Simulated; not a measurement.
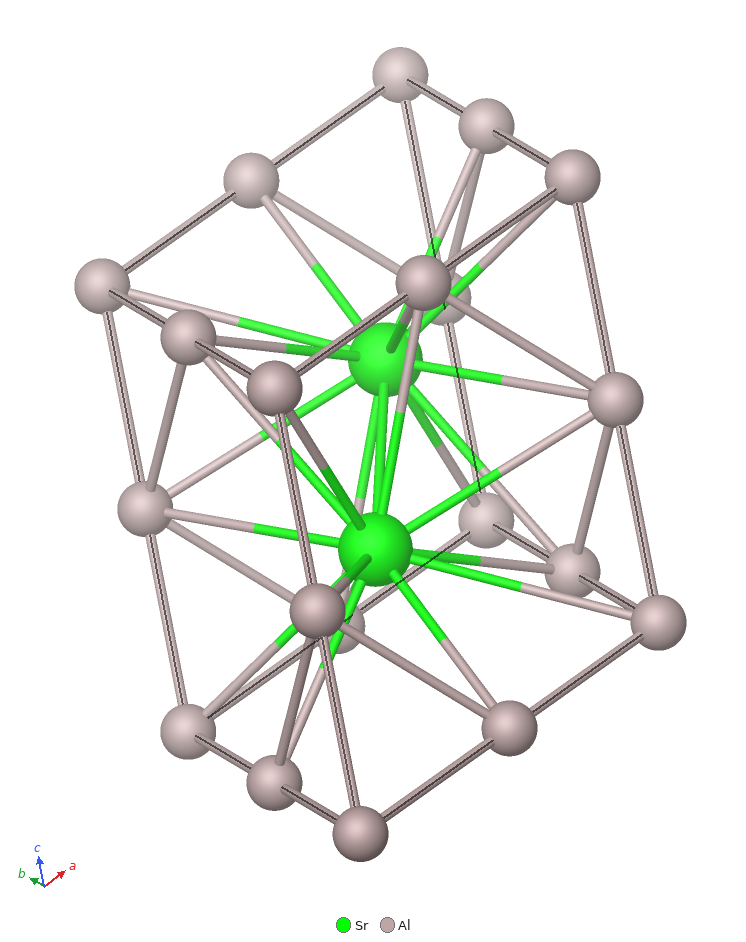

An orthographic ball-and-stick view of the structure, slightly off an axis. The parallelepiped is the conventional unit cell.

Cell dimensions are a = 5.569 Å, b = 5.719 Å, c = 5.879 Å, α = 60.97°, β = 62.75°, γ = 69.38°.

The bonds drawn are Al–Al up to 2.98 Å, Al–Sr up to 3.73 Å, Sr–Sr up to 3.57 Å (cut-off distances).

Question: Determine the stoichiometry.

Answer: SrAl$_{2}$. The cell holds 2 Sr, 4 Al, counting shared atoms by their share.

Question: Give the space group.

Answer: P-1 (No. 2), with Sr on 2i, Al on 1a, Al on 1b, Al on 1c and Al on 1d.

The structure comes from a structure listed in the Materials Project. Earlier steps of the study may have refined or changed the cell and positions. It was set up as input for a calculation with the program.

The PBE single point behind this (6 atoms in its input) lasted 0.06 s of wall time on one thread (processor not recorded). The program was a development build.
